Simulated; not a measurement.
System: EuS, space group Fm-3m (No. 225).

The given structure:
```xyz
2
Lattice="0.0000 2.9785 2.9785 2.9785 0.0000 2.9785 2.9785 2.9785 0.0000" Properties=species:S:1:pos:R:3 pbc="T T T"
Eu    0.0000    0.0000    0.0000
S     2.9785    2.9785    2.9785
```

Calculation: plane-wave DFT, collinear spins; energies at scaled volumes of the given cell, shape and fractions fixed, counted from the fit's minimum, third-order Birch-Murnaghan fit. Level: r2SCAN, collinear spin.

k mesh 8×8×8; occupations Fermi–Dirac; smearing width 0.05 eV; potentials built-in PAW; wave cutoff 500 eV; density cutoff 2000 eV.

Predict the energy and pressure against volume. The volume takes the values 24.84, 25.37, 25.90, 26.42, 26.95, 27.48, 28.01 Å³/atom.

A third-order Birch–Murnaghan fit gives V0 = 25.32 Å³/atom, B0 = 54 GPa and B′ = 4.3. The energy is 1.59 meV/atom at volume 24.84 Å³/atom and 40.38 meV/atom at 28.01 Å³/atom; the lowest computed point is at volume 25.37 Å³/atom (0.01 meV/atom), in a single well. The pressure falls from 1.08 GPa at volume 24.84 Å³/atom to −4.41 GPa at 28.01 Å³/atom, and changes sign near 25.32 Å³/atom.

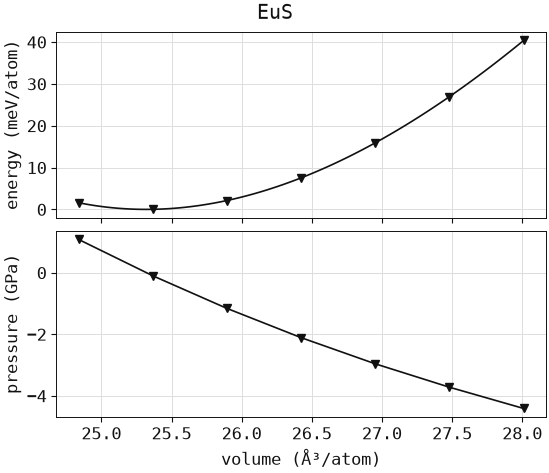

Keep in mind: state may lie high.

Time and hardware: the r2SCAN equation of state behind this (2 atoms in its input) needed 49 s on 2 threads of Intel Xeon at 2.8 GHz (Skylake/Cascade Lake). The host was shared, and the program was a development build.
